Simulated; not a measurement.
**SnS2: geometry relaxation (part 1 of 3)**

SnS2 (slab, 18 atoms in the cell), computed with DFT PBEsol, scalar-relativistic, plane waves, PAW, no spin polarisation.

The structure derives from an entry of the Crystallography Open Database. The input holds or restrains some coordinates. Forces given for the steps count only the free coordinates. It belongs to a series of runs on one base structure; here: lower part held, upper part relaxed from the bulk's places.

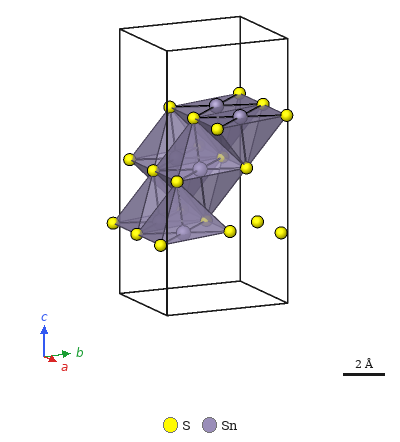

**Figure 1.** The structure as given in the input (polyhedral view of the cell of the calculation, with the vacuum cut short, seen slightly off an axis; polyhedra are completed across the faces of the cell). An atom can appear more than once, as a periodic image.

### Input
```yaml
crystal:
  lattice:
    - [7.302628611, 0.0, 0.0]
    - [-1.8256571528, 6.8344400288, 0.0]
    - [0.0, 0.0, 21.1117351004]
  atoms:
    - { symbol: S, position: [0.4878851108, 0.951540443, 0.3552526576] }
    - { symbol: S, position: [0.9878851108, 0.951540443, 0.3552526576] }
    - { symbol: Sn, position: [0.3035172557, 0.2140690229, 0.3672152728] }
    - { symbol: Sn, position: [0.8035172557, 0.2140690229, 0.3672152728] }
    - { symbol: S, position: [0.6191494007, 0.4765976028, 0.379177888] }
    - { symbol: S, position: [0.1191494007, 0.4765976028, 0.379177888] }
    - { symbol: S, position: [0.7914023665, 0.1656094659, 0.4880373848] }
    - { symbol: S, position: [0.2914023665, 0.1656094659, 0.4880373848] }
    - { symbol: Sn, position: [0.6070345114, 0.4281380458, 0.5] }
    - { symbol: Sn, position: [0.1070345114, 0.4281380458, 0.5] }
    - { symbol: S, position: [0.9226666564, 0.6906666257, 0.5119626152] }
    - { symbol: S, position: [0.4226666564, 0.6906666257, 0.5119626152] }
    - { symbol: S, position: [0.0949196222, 0.3796784888, 0.620822112] }
    - { symbol: S, position: [0.5949196222, 0.3796784888, 0.620822112] }
    - { symbol: Sn, position: [0.9105517672, 0.6422070687, 0.6327847272] }
    - { symbol: Sn, position: [0.4105517672, 0.6422070687, 0.6327847272] }
    - { symbol: S, position: [0.2261839121, 0.9047356486, 0.6447473424] }
    - { symbol: S, position: [0.7261839121, 0.9047356486, 0.6447473424] }
basis:
  ecutwfc: 420
kpoints:
  mp_grid: { grid: [4, 4, 1] }
hamiltonian:
  xc: pbesol
scf:
  occupations: { method: gaussian, width: 0.05 }
output:
  forces: true
  eigenvalues: true
  write_density: true
  write_potential: true
  elf: true
  volumetric_format: npy
relax:
  adjacent_minimum: "off"
  f_tol: 0.02
  max_steps: 90
  constraints: [{ sites: [0, 1, 2, 3, 4, 5] }]
efield:
  axis: 3
  dipole_correction: true
  ramp_width: 0.04
```

Hardware: 4 threads of Intel Xeon @ 2.50GHz (Skylake/Cascade Lake), 32 GiB of memory available, shared host.

Launched with:
```bash
dft run input.yaml --threads 4 --pin off --max-ram 10240MiB --backend cpu --events-out ev --progress --plain --runs-dir out
```

### Log
```
Engine: dft, x86_64-unknown-linux-gnu
Pseudopotentials: kind: paw
Pseudopotential: S, paw, valence charge 6, recommended cutoff 420 eV (normal), S.paw
Pseudopotential: Sn, paw, valence charge 14, recommended cutoff 420 eV (normal), Sn.paw
Functional definition: PBEsol
  exchange = pbesol_x
  correlation = pbesol_c
Crystal: 18 atoms, lattice volume = 1053.674 Å³
Basis set: ecut = 420 eV, 20583 PW (Γ), exchange–correlation on 100×96×288 points (8 copies of the dense FFT grid, shifted against one another)
Bands: 96, of which v1, the nominal top of the filled ones, is band 78 counted from 1 (77 counted from 0)
Symmetry: 2 space group operations
k-points: 10 of 16 (time reversal used)
Non-local potential: S, projectors of the file, l = 0: 2, l = 1: 2, l = 2: 2
Non-local potential: Sn, projectors of the file, l = 0: 2, l = 1: 2, l = 2: 2, l = 3: 2
PAW form: soft (Blöchl's): semilocal exchange-correlation on the pseudo side does not see the compensation charge
PAW frozen core: S, regenerated for the run's functional, and the local potential with it (the file was generated under x = pbe(κ = 0.804, μ = 0.2195149727645171), c = pbe(β = 0.06672455060314922))
PAW frozen core: Sn, regenerated for the run's functional, and the local potential with it (the file was generated under x = pbe(κ = 0.804, μ = 0.2195149727645171), c = pbe(β = 0.06672455060314922))
PAW one-centre angular grid: S, 110 points (default); XC on 64 Gauss nodes
PAW one-centre angular grid: Sn, 590 points (default); XC on 64 Gauss nodes
Initial density: superposition of atomic densities (neutral atoms: chi_scale 0, normalization atom), corrected by the library's trained network
Initial wavefunctions: pseudopotential atomic-orbital guess
Functional: x = pbesol(κ = 0.804, μ = 0.12345679012345678), c = pbesol(β = 0.046)
SCF iter   1: F=—  HF=-46321.142647 eV  |F-HF|=—  |Δ(HF+E_count)|=         —  Δρ=3.02e-3  dr2=1.58e-1  ethr=1.77e-3  p=0.000 e·Å  D=1.25e-14 V/Å  ΔV_dip=-0.00 eV  dr2_dipole=3.02e-9  V_vac-E_F(+/−)=5.36/5.36 eV  ⟨swp⟩=8.4  Hψ=4841  notcnv=0  defer=20
efield: sawtooth ramp at fractional position 0.9800 (placed from the atoms, in the widest stretch of the axis that holds none; the zero of the levels goes with the place), width 0.0400; the density the first Hamiltonian is built on has a dipole p = 0.000 e·Å; the dipole correction subtracts the counter field D = 1.25e-14 V/Å, which shifts the + side's vacuum level by -0.00 eV against the − side's; the planar-averaged density in the ramp window peaks in size at 1.2e-5 e/Å³
preconditioner: auto → Resta (q_TF=auto, 1.984 Å⁻¹)  ε∞=1.9  [insulator: Δε(μ)=0.804 eV  Ē_g=14.893 eV  σ=0.050 eV  W_gap=1.00  n_scr=136 (ndim 8)  ℏωp=14.3 eV  f_vac=0.553  D(μ)=0.00/eV (n_scr^D=0)  ε∞_Penn≈1.9  vacuum switching on, ρ_ref=1.6e-2 e/Å³]
SCF iter   2: F=—  HF=-46321.094736 eV  |F-HF|=—  |Δ(HF+E_count)|=   4.79e-2  Δρ=1.10e-3  dr2=2.46e-2  ethr=1.01e-4  p=-0.000 e·Å  D=-9.43e-6 V/Å  ΔV_dip=0.00 eV  dr2_dipole=1.64e-8  V_vac-E_F(+/−)=5.43/5.43 eV  ⟨swp⟩=2.0  Hψ=1509  notcnv=0  defer=118
SCF iter   3: F=—  HF=-46321.090725 eV  |F-HF|=—  |Δ(HF+E_count)|=   4.01e-3  Δρ=5.65e-4  dr2=5.97e-3  ethr=1.58e-5  p=0.000 e·Å  D=1.00e-5 V/Å  ΔV_dip=-0.00 eV  dr2_dipole=2.25e-8  V_vac-E_F(+/−)=5.39/5.39 eV  ⟨swp⟩=3.0  Hψ=1623  notcnv=0  defer=118
SCF iter   4: F=—  HF=-46321.090258 eV  |F-HF|=—  |Δ(HF+E_count)|=   4.67e-4  Δρ=2.06e-4  dr2=5.01e-4  ethr=3.83e-6  p=-0.000 e·Å  D=-1.12e-5 V/Å  ΔV_dip=0.00 eV  dr2_dipole=2.78e-8  V_vac-E_F(+/−)=5.40/5.40 eV  ⟨swp⟩=2.0  Hψ=1130  notcnv=0  defer=118
SCF iter   5: F=—  HF=-46321.090390 eV  |F-HF|=—  |Δ(HF+E_count)|=   1.32e-4  Δρ=8.43e-5  dr2=6.48e-5  ethr=3.21e-7  p=0.000 e·Å  D=1.44e-5 V/Å  ΔV_dip=-0.00 eV  dr2_dipole=4.83e-8  V_vac-E_F(+/−)=5.40/5.40 eV  ⟨swp⟩=2.0  Hψ=1252  notcnv=0  defer=118
SCF iter   6: F=—  HF=-46321.090460 eV  |F-HF|=—  |Δ(HF+E_count)|=   6.96e-5  Δρ=2.67e-5  dr2=1.71e-5  ethr=6.41e-9  p=-0.000 e·Å  D=-4.55e-5 V/Å  ΔV_dip=0.00 eV  dr2_dipole=4.54e-7  V_vac-E_F(+/−)=5.40/5.40 eV  ⟨swp⟩=27.5  Hψ=12106  notcnv=0
iter 7 did not close the SCF: its close was put off until two iterations running show no level that it waits for move by more than its bar (scf_convergence_deferred on its scf_iter line)
SCF iter   7: F=-46321.090458 eV  HF=-46321.090459 eV  |F-HF|=1.40e-7  |Δ(HF+E_count)|=   1.25e-6  Δρ=9.27e-6  dr2=1.32e-6  ethr=6.41e-9  p=0.000 e·Å  D=3.35e-5 V/Å  ΔV_dip=-0.00 eV  dr2_dipole=2.46e-7  V_vac-E_F(+/−)=5.40/5.40 eV  ⟨swp⟩=16.0  Hψ=9735  notcnv=0
SCF iter   8: F=-46321.090458 eV  HF=-46321.090459 eV  |F-HF|=9.38e-7  |Δ(HF+E_count)|=   6.51e-7  Δρ=4.77e-6  dr2=9.80e-7  ethr=8.45e-10  p=-0.000 e·Å  D=-4.32e-5 V/Å  ΔV_dip=0.00 eV  dr2_dipole=4.07e-7  V_vac-E_F(+/−)=5.40/5.40 eV  ⟨swp⟩=11.3  Hψ=7811  notcnv=0
SCF 1 converged in 8 iterations: F = -46321.090458 eV  dr2 = 9.80e-7
  greatest PAW one-centre occupation: 0.994 electrons in one spin orbital (limit 2), on the Sn atom at site 9 (counted from 0), in its partial waves of l = 2
relax step   1: F+E_penalty+E_count = -46321.09045833 eV  Δ(F+E_penalty+E_count) = +0.000e0 eV  max|allowed force component| = 1.703e0 eV/Å  Δτ_max = 0.0000 Å  (8 SCF iters, dr2 threshold 1.00e-5 eV, accepted)
Initial density: handed on by an earlier stage of this run
Initial wavefunctions: those handed on with the density
iter 1 solved again at ethr=2.65e-4 eV; its pass at ethr=3.10e-3 eV (dr2=4.14e-1 eV) is discarded
SCF iter   1: F=—  HF=-46321.871576 eV  |F-HF|=—  |Δ(HF+E_count)|=         —  Δρ=4.87e-3  dr2=4.14e-1  ethr=2.65e-4  p=-0.000 e·Å  D=-4.31e-5 V/Å  ΔV_dip=0.00 eV  dr2_dipole=2.25e-2  V_vac-E_F(+/−)=5.43/5.43 eV  ⟨swp⟩=1.3  Hψ=3999  notcnv=0  defer=110
efield: sawtooth ramp at fractional position 0.9800 (handed on by an earlier solve), width 0.0400; the density the first Hamiltonian is built on has a dipole p = -0.000 e·Å; the dipole correction subtracts the counter field D = -4.31e-5 V/Å, which shifts the + side's vacuum level by +0.00 eV against the − side's; the planar-averaged density in the ramp window peaks in size at 6.9e-8 e/Å³
preconditioner: auto → Resta (q_TF=auto, 1.984 Å⁻¹)  ε∞=1.9  [insulator: Δε(μ)=1.004 eV  Ē_g=15.025 eV  σ=0.050 eV  W_gap=1.00  n_scr=136 (ndim 8)  ℏωp=14.3 eV  f_vac=0.553  D(μ)=0.00/eV (n_scr^D=0)  ε∞_Penn≈1.9  vacuum switching on, ρ_ref=1.6e-2 e/Å³]
SCF iter   2: F=—  HF=-46321.790334 eV  |F-HF|=—  |Δ(HF+E_count)|=   8.12e-2  Δρ=2.98e-3  dr2=1.83e-1  ethr=2.65e-4  p=-0.143 e·Å  D=-2.46e-2 V/Å  ΔV_dip=0.52 eV  dr2_dipole=3.23e-2  V_vac-E_F(+/−)=5.83/5.31 eV  ⟨swp⟩=3.0  Hψ=1306  notcnv=0  defer=110
SCF iter   3: F=—  HF=-46321.764737 eV  |F-HF|=—  |Δ(HF+E_count)|=   2.56e-2  Δρ=1.49e-3  dr2=5.70e-2  ethr=1.17e-4  p=-0.019 e·Å  D=-3.27e-3 V/Å  ΔV_dip=0.07 eV  dr2_dipole=1.76e-2  V_vac-E_F(+/−)=5.52/5.45 eV  ⟨swp⟩=2.2  Hψ=1321  notcnv=0  defer=120
SCF iter   4: F=—  HF=-46321.756561 eV  |F-HF|=—  |Δ(HF+E_count)|=   8.18e-3  Δρ=7.93e-4  dr2=1.86e-2  ethr=3.65e-5  p=-0.086 e·Å  D=-1.48e-2 V/Å  ΔV_dip=0.31 eV  dr2_dipole=2.27e-4  V_vac-E_F(+/−)=5.69/5.38 eV  ⟨swp⟩=2.0  Hψ=1108  notcnv=0  defer=118
SCF iter   5: F=—  HF=-46321.753061 eV  |F-HF|=—  |Δ(HF+E_count)|=   3.50e-3  Δρ=2.53e-4  dr2=9.57e-4  ethr=1.19e-5  p=-0.081 e·Å  D=-1.39e-2 V/Å  ΔV_dip=0.29 eV  dr2_dipole=5.81e-8  V_vac-E_F(+/−)=5.70/5.40 eV  ⟨swp⟩=2.0  Hψ=1158  notcnv=0  defer=118
SCF iter   6: F=-46321.753048 eV  HF=-46321.753054 eV  |F-HF|=6.32e-6  |Δ(HF+E_count)|=   6.49e-6  Δρ=7.69e-5  dr2=7.05e-5  ethr=6.41e-8  p=-0.082 e·Å  D=-1.40e-2 V/Å  ΔV_dip=0.30 eV  dr2_dipole=7.63e-8  V_vac-E_F(+/−)=5.70/5.41 eV  ⟨swp⟩=25.2  Hψ=11874  notcnv=0
SCF 2 converged in 6 iterations: F = -46321.753048 eV  dr2 = 7.05e-5
relax step   2: F+E_penalty+E_count = -46321.75304794 eV  Δ(F+E_penalty+E_count) = -6.626e-1 eV  max|allowed force component| = 4.498e-1 eV/Å  Δτ_max = 0.1947 Å  (6 SCF iters, dr2 threshold 1.00e-4 eV, accepted)
SCF iter   1: F=—  HF=-46321.896793 eV  |F-HF|=—  |Δ(HF+E_count)|=         —  Δρ=4.31e-3  dr2=1.34e-1  ethr=2.23e-3  p=-0.082 e·Å  D=-1.40e-2 V/Å  ΔV_dip=0.30 eV  dr2_dipole=4.19e-4  V_vac-E_F(+/−)=5.72/5.42 eV  ⟨swp⟩=4.9  Hψ=2807  notcnv=0  defer=84
efield: sawtooth ramp at fractional position 0.9800 (handed on by an earlier solve), width 0.0400; the density the first Hamiltonian is built on has a dipole p = -0.082 e·Å; the dipole correction subtracts the counter field D = -1.40e-2 V/Å, which shifts the + side's vacuum level by +0.30 eV against the − side's; the planar-averaged density in the ramp window peaks in size at 4.7e-8 e/Å³
preconditioner: auto → Resta (q_TF=auto, 1.984 Å⁻¹)  ε∞=1.9  [insulator: Δε(μ)=0.973 eV  Ē_g=14.996 eV  σ=0.050 eV  W_gap=1.00  n_scr=136 (ndim 8)  ℏωp=14.3 eV  f_vac=0.549  D(μ)=0.00/eV (n_scr^D=0)  ε∞_Penn≈1.9  vacuum switching on, ρ_ref=1.6e-2 e/Å³]
SCF iter   2: F=—  HF=-46321.868340 eV  |F-HF|=—  |Δ(HF+E_count)|=   2.85e-2  Δρ=2.17e-3  dr2=3.07e-2  ethr=8.61e-5  p=-0.104 e·Å  D=-1.78e-2 V/Å  ΔV_dip=0.38 eV  dr2_dipole=5.31e-6  V_vac-E_F(+/−)=5.79/5.41 eV  ⟨swp⟩=2.1  Hψ=1236  notcnv=0  defer=116
SCF iter   3: F=—  HF=-46321.864054 eV  |F-HF|=—  |Δ(HF+E_count)|=   4.29e-3  Δρ=6.74e-4  dr2=1.35e-2  ethr=1.97e-5  p=-0.093 e·Å  D=-1.60e-2 V/Å  ΔV_dip=0.34 eV  dr2_dipole=2.65e-4  V_vac-E_F(+/−)=5.76/5.42 eV  ⟨swp⟩=2.0  Hψ=1323  notcnv=0  defer=116
SCF iter   4: F=—  HF=-46321.861471 eV  |F-HF|=—  |Δ(HF+E_count)|=   2.58e-3  Δρ=1.46e-4  dr2=4.76e-4  ethr=8.63e-6  p=-0.106 e·Å  D=-1.82e-2 V/Å  ΔV_dip=0.38 eV  dr2_dipole=3.87e-5  V_vac-E_F(+/−)=5.80/5.41 eV  ⟨swp⟩=2.0  Hψ=1201  notcnv=0  defer=116
SCF iter   5: F=—  HF=-46321.861576 eV  |F-HF|=—  |Δ(HF+E_count)|=   1.05e-4  Δρ=7.80e-5  dr2=1.77e-4  ethr=3.05e-7  p=-0.101 e·Å  D=-1.73e-2 V/Å  ΔV_dip=0.36 eV  dr2_dipole=3.70e-5  V_vac-E_F(+/−)=5.78/5.42 eV  ⟨swp⟩=2.0  Hψ=1300  notcnv=0  defer=116
SCF iter   6: F=—  HF=-46321.861562 eV  |F-HF|=—  |Δ(HF+E_count)|=   1.41e-5  Δρ=3.41e-5  dr2=3.22e-5  ethr=1.13e-7  p=-0.104 e·Å  D=-1.79e-2 V/Å  ΔV_dip=0.38 eV  dr2_dipole=8.70e-6  V_vac-E_F(+/−)=5.79/5.41 eV  ⟨swp⟩=2.0  Hψ=1121  notcnv=0  defer=116
SCF iter   7: F=-46321.861559 eV  HF=-46321.861559 eV  |F-HF|=7.42e-8  |Δ(HF+E_count)|=   2.59e-6  Δρ=1.52e-5  dr2=2.83e-6  ethr=8.11e-9  p=-0.102 e·Å  D=-1.76e-2 V/Å  ΔV_dip=0.37 eV  dr2_dipole=6.86e-8  V_vac-E_F(+/−)=5.79/5.42 eV  ⟨swp⟩=23.4  Hψ=10862  notcnv=0
SCF 3 converged in 7 iterations: F = -46321.861559 eV  dr2 = 2.83e-6
relax step   3: F+E_penalty+E_count = -46321.86155906 eV  Δ(F+E_penalty+E_count) = -1.085e-1 eV  max|allowed force component| = 3.747e-1 eV/Å  Δτ_max = 0.1918 Å  (7 SCF iters, dr2 threshold 1.26e-5 eV, accepted)
SCF iter   1: F=—  HF=-46321.919504 eV  |F-HF|=—  |Δ(HF+E_count)|=         —  Δρ=3.29e-3  dr2=8.17e-2  ethr=4.42e-4  p=-0.102 e·Å  D=-1.76e-2 V/Å  ΔV_dip=0.37 eV  dr2_dipole=3.00e-3  V_vac-E_F(+/−)=5.77/5.40 eV  ⟨swp⟩=4.7  Hψ=2722  notcnv=0  defer=120
efield: sawtooth ramp at fractional position 0.9800 (handed on by an earlier solve), width 0.0400; the density the first Hamiltonian is built on has a dipole p = -0.102 e·Å; the dipole correction subtracts the counter field D = -1.76e-2 V/Å, which shifts the + side's vacuum level by +0.37 eV against the − side's; the planar-averaged density in the ramp window peaks in size at 3.8e-8 e/Å³
preconditioner: auto → Resta (q_TF=auto, 1.984 Å⁻¹)  ε∞=1.9  [insulator: Δε(μ)=0.944 eV  Ē_g=15.004 eV  σ=0.050 eV  W_gap=1.00  n_scr=136 (ndim 8)  ℏωp=14.3 eV  f_vac=0.552  D(μ)=0.00/eV (n_scr^D=0)  ε∞_Penn≈1.9  vacuum switching on, ρ_ref=1.6e-2 e/Å³]
SCF iter   2: F=—  HF=-46321.903644 eV  |F-HF|=—  |Δ(HF+E_count)|=   1.59e-2  Δρ=1.48e-3  dr2=2.89e-2  ethr=5.24e-5  p=-0.053 e·Å  D=-9.16e-3 V/Å  ΔV_dip=0.19 eV  dr2_dipole=7.82e-3  V_vac-E_F(+/−)=5.65/5.45 eV  ⟨swp⟩=2.0  Hψ=1750  notcnv=0  defer=120
SCF iter   3: F=—  HF=-46321.904082 eV  |F-HF|=—  |Δ(HF+E_count)|=   4.37e-4  Δρ=1.01e-3  dr2=3.71e-2  ethr=1.86e-5  p=-0.143 e·Å  D=-2.45e-2 V/Å  ΔV_dip=0.52 eV  dr2_dipole=1.36e-2  V_vac-E_F(+/−)=5.87/5.35 eV  ⟨swp⟩=2.0  Hψ=1197  notcnv=0  defer=120
SCF iter   4: F=—  HF=-46321.898140 eV  |F-HF|=—  |Δ(HF+E_count)|=   5.94e-3  Δρ=2.22e-4  dr2=7.71e-4  ethr=1.86e-5  p=-0.094 e·Å  D=-1.61e-2 V/Å  ΔV_dip=0.34 eV  dr2_dipole=1.82e-4  V_vac-E_F(+/−)=5.78/5.44 eV  ⟨swp⟩=2.0  Hψ=1097  notcnv=0  defer=120
SCF iter   5: F=—  HF=-46321.897994 eV  |F-HF|=—  |Δ(HF+E_count)|=   1.46e-4  Δρ=7.74e-5  dr2=6.63e-5  ethr=4.94e-7  p=-0.101 e·Å  D=-1.73e-2 V/Å  ΔV_dip=0.37 eV  dr2_dipole=6.74e-7  V_vac-E_F(+/−)=5.79/5.43 eV  ⟨swp⟩=2.0  Hψ=1413  notcnv=0  defer=120
SCF iter   6: F=—  HF=-46321.898010 eV  |F-HF|=—  |Δ(HF+E_count)|=   1.63e-5  Δρ=3.24e-5  dr2=1.27e-5  ethr=4.25e-8  p=-0.100 e·Å  D=-1.72e-2 V/Å  ΔV_dip=0.36 eV  dr2_dipole=1.93e-7  V_vac-E_F(+/−)=5.79/5.43 eV  ⟨swp⟩=2.0  Hψ=1497  notcnv=0  defer=120
SCF iter   7: F=-46321.898014 eV  HF=-46321.898014 eV  |F-HF|=5.56e-8  |Δ(HF+E_count)|=   3.83e-6  Δρ=1.27e-5  dr2=2.05e-6  ethr=6.28e-9  p=-0.101 e·Å  D=-1.73e-2 V/Å  ΔV_dip=0.37 eV  dr2_dipole=3.71e-10  V_vac-E_F(+/−)=5.79/5.43 eV  ⟨swp⟩=22.6  Hψ=9997  notcnv=0
SCF 4 converged in 7 iterations: F = -46321.898014 eV  dr2 = 2.05e-6
  Residual-converged pass: ⟨swp⟩=1.0  Hψ=1000  notcnv=0  max |occ|·‖R‖ = 7.0e-9 eV (tolerance 1.0e-8 eV)  dr2=2.05e-6  dr2_onsite=1.00e-7  max |Δocc| = 7.1e-53
relax step   4: F+E_penalty+E_count = -46321.89801405 eV  Δ(F+E_penalty+E_count) = -3.645e-2 eV  max|allowed force component| = 2.505e-1 eV/Å  Δτ_max = 0.1283 Å  (7 SCF iters, dr2 threshold 9.79e-6 eV, accepted)
```

Time and hardware: the PBEsol relaxation behind this (18 atoms in its input) took 2.9 min of wall time on 4 threads of Intel Xeon Platinum 8259CL (Skylake/Cascade Lake). The machine was shared, so the time is rough. The program was a development build.
